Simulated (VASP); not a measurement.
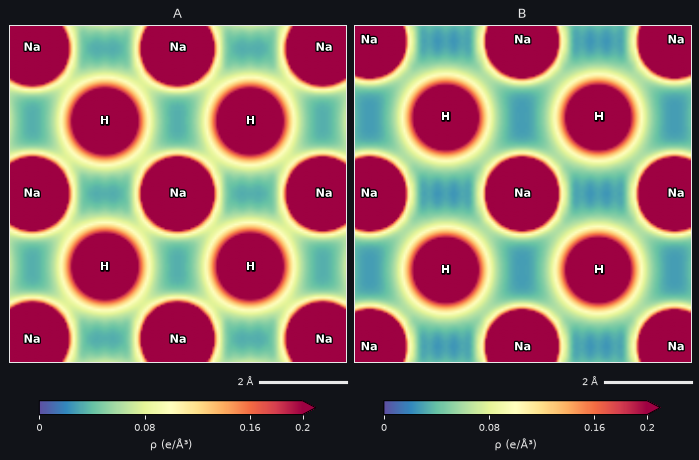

NaH. The valence pseudo-density of two cells that differ in size, on the (011) plane of each (indices in the axes of the calculation cell), at one length scale and on one colour scale; one has 13.8 and the other 16.0 Å³ an atom.

Space group Fm-3m; started from the measured structure prototype, which need not be the ambient phase.

All numbers below come from DFT, PBE, plane waves, PAW (VASP).

Core electrons are frozen (PAW), and the valence fields are smoothed inside the atomic spheres.

### Which panel shows the smaller cell, and what does the compression change?

Panel A is the smaller cell, by 14 % in volume. From the larger cell to the smaller, the shortest Na–H contact goes from 2.52 to 2.40 Å, and the density at its midpoint from 0.06 to 0.08 e/Å³; the pressure goes from −2.4 to 0.5 GPa; the Kohn–Sham gap goes from 3.6 eV to 3.8 eV.

Timing: two timed runs behind this (PBE single point; inputs of 2 atoms) needed 13 s of wall time each, on one MPI rank of Intel Xeon Platinum 8488C. Launch command: `mpirun -np 1 vasp_std`. The hosts were shared with other jobs.
